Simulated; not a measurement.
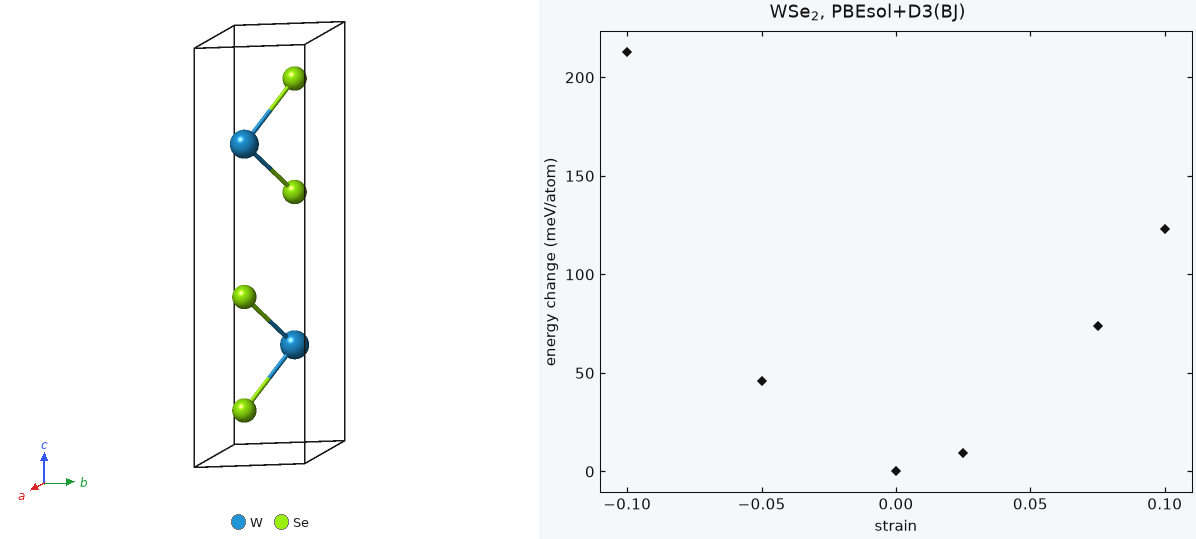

How it was computed, with an electronic-structure code: homogeneous strain of a crystal along one Voigt pattern with engineering shear, fractional coordinates fixed, by plane-wave density functional theory with PAW datasets, free energies less that of the undisturbed cell; scalar-relativistic. Level: PBEsol with D3(BJ), no spin polarisation.

- wave cutoff: 420 eV
- k mesh: 12×12×4
- occupations: Gaussian
- smearing width: 0.05 eV
- k shift: (0, 0, 0) (mesh steps)
- start: relaxed
- strain pattern: (1, 0, 0, 0, 0, 0) (xx yy zz yz xz xy with engineering shear)

Structure:
```yaml
crystal:
  lattice:
    - [3.23046, 0.00000, 0.00000]
    - [-1.61523, 2.79766, 0.00000]
    - [0.00000, 0.00000, 12.41450]
  atoms:
    - { symbol: W, position: [0.33333, 0.66667, 0.25000] }
    - { symbol: W, position: [0.66667, 0.33333, 0.75000] }
    - { symbol: Se, position: [0.33333, 0.66667, 0.61458] }
    - { symbol: Se, position: [0.66667, 0.33333, 0.11458] }
    - { symbol: Se, position: [0.33333, 0.66667, 0.88542] }
    - { symbol: Se, position: [0.66667, 0.33333, 0.38542] }
```

Caption: Energy change against strain for WSe₂, space group P6_3/mmc (No. 194). The cell is drawn beside the plot.

The energy rises on both sides of the starting structure, which is therefore the lowest of these points. The energy change is 213 meV/atom at strain −0.100 and 123 meV/atom at 0.100; the lowest computed point is at strain 0.000 (0 meV/atom).

Timing: 6 of the runs behind this (PBEsol+D3(BJ) single point; inputs of 6 atoms) took 14 to 31 s of wall time each (median 27 s), on one thread of Intel Xeon Platinum 8488C (Sapphire Rapids). Launch command: `dft run input.yaml --threads 1 --pin off --max-ram 2560MiB --backend cpu --events-out ev --progress --plain --runs-dir out`. The hosts were shared, and the program was a development build.
